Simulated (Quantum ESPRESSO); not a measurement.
**Energy of Ir along an even scaling of the cell**

System: Ir (P6₃/mmc, 2 atoms in the cell).
Method: Kohn-Sham DFT of a periodic cell, r2SCAN, SG15 PBE 1.2, no spin polarisation (Quantum ESPRESSO 7.5).

The 7 runs differ only in the geometry, by an even scaling of the cell at fixed fractional positions. The structure derives from a Materials Project entry.

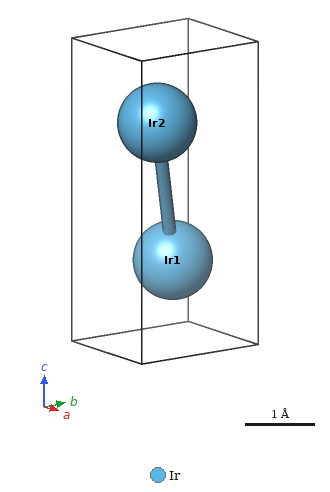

Figure 1. The structure of run 4 (ball-and-stick view of the cell of the calculation, seen slightly off an axis; atoms are numbered from 1 in the order of the input). An atom can appear more than once, as a periodic image.

### Input of run 4
```
&CONTROL
  calculation = 'scf'
  prefix = 'pwscf'
  outdir = './tmp'
  pseudo_dir = './pseudo'
  tstress = .true.
  disk_io = 'nowf'
/
&SYSTEM
  ibrav = 0
  nat = 2
  ntyp = 1
  ecutwfc = 68
  nbnd = 25
  input_dft = 'r2scan'
  occupations = 'smearing'
  smearing = 'fd'
  degauss = 0.00367493
  nosym = .true.
  nr1 = 36
  nr2 = 36
  nr3 = 48
/
&ELECTRONS
  conv_thr = 1d-08
  electron_maxstep = 120
  mixing_beta = 0.5
/
ATOMIC_SPECIES
Ir   192.2170 Ir_ONCV_PBE-1.2.upf
CELL_PARAMETERS angstrom
   2.7513778946    0.0000000000    0.0000000000
  -1.3756889473    2.3827631521    0.0000000000
   0.0000000000    0.0000000000    4.4622900000
ATOMIC_POSITIONS crystal
Ir     0.3333333333    0.6666666667    0.2500000000
Ir     0.6666666667    0.3333333333    0.7500000000
K_POINTS automatic
7 7 4 0 0 0
```

Command:
```bash
OMP_NUM_THREADS=1 mpirun -n 2 pw.x -nk 2 -in pw.in > pw.out
```

Run 5 differs from it as follows:
```diff
-   2.7513778946    0.0000000000    0.0000000000
-  -1.3756889473    2.3827631521    0.0000000000
-   0.0000000000    0.0000000000    4.4622900000
+   2.7695994713    0.0000000000    0.0000000000
+  -1.3847997356    2.3985435004    0.0000000000
+   0.0000000000    0.0000000000    4.4918424506
```

### Results, with one run withheld

| run | volume per atom (Å³) | free energy per atom, from the lowest run given (meV) | pressure (GPa) |
| --- | --- | --- | --- |
| 1 | 13.749 | 16.62 | 13.35 |
| 2 | 14.042 | 0.59 | 4.37 |
| 3 | 14.335 | 0.00 | −3.57 |
| 4 | 14.627 | 13.04 | −10.59 |
| 5 | 14.920 | ? | ? |
| 6 | 15.212 | 73.78 | −22.21 |
| 7 | 15.505 | 118.78 | −27.00 |

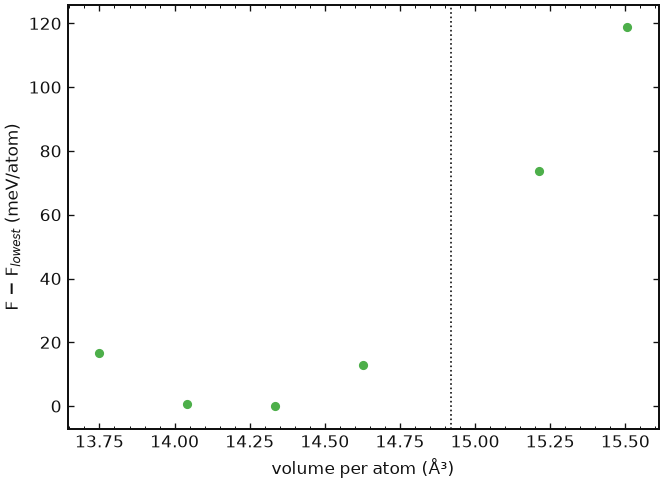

Figure 2. Free energy per atom of the runs given; the dotted line marks run 5.

Estimate the energy of run 5 from the others.

A cubic polynomial in V^(−2/3) (the Birch–Murnaghan form), fitted to the 6 runs given, misses them by at most 0.02 meV per atom. With x = V^(−2/3) − 0.16774 Å⁻², it reads F = 8.7312 − 7281.5 x + 1.2785e+06 x² + 4.3488e+06 x³ (meV per atom). At run 5 it gives 38.17 meV per atom, and the run itself gives 38.11. The slope of the fit gives a pressure −dF/dV of −16.76 GPa there, and the run prints −16.76 GPa. The fit has its minimum at 14.198 Å³ per atom, where V d²F/dV² gives 384 GPa. Cell shape and fractional positions are held, so this is the stiffness under even scaling; the relaxed bulk modulus wasn't computed.

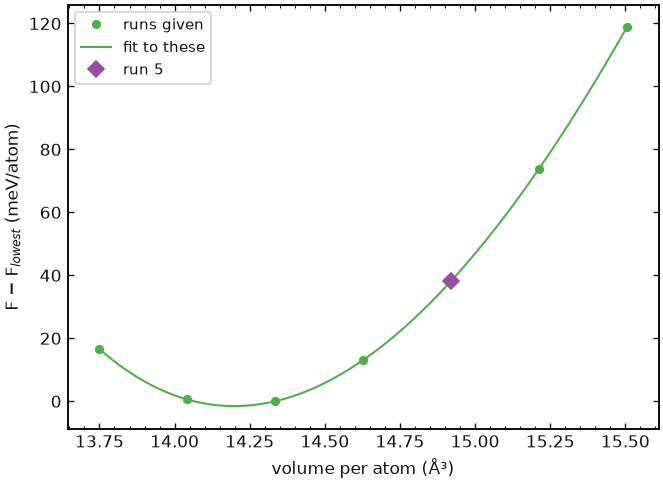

Figure 3. The fit and the withheld run.

### Some lines of the output (run 5)
```
[...]
     number of k points=    99  Fermi-Dirac smearing, width (Ry)=  0.0037
     total energy              =    -424.86212754 Ry
     total energy              =    -424.93002057 Ry
     total energy              =    -424.93174145 Ry
     total energy              =    -424.93178530 Ry
     total energy              =    -424.93183562 Ry
     total energy              =    -424.93184612 Ry
     total energy              =    -424.93184660 Ry
     total energy              =    -424.93184669 Ry
     the Fermi energy is    24.1892 ev
!    total energy              =    -424.93184671 Ry
     The total energy is F=E-TS. E is the sum of the following terms:
     Computing stress (Cartesian axis) and pressure
          total   stress  (Ry/bohr**3)                   (kbar)     P=     -167.64
```

Notes: Further notes kept with the run: potentials made for another functional. Points of doubt noted for this run: coarse mesh; potentials made for another functional. Spin–orbit coupling is left out, which matters for Ir.

Timing: 7 timed runs behind this (r2SCAN single point; inputs of 2 atoms) took 3.2 to 4.3 min of wall time each (median 3.7 min), on 2 MPI ranks of Intel Xeon Platinum 8259CL (Skylake/Cascade Lake). The hosts were shared, so the times are rough.
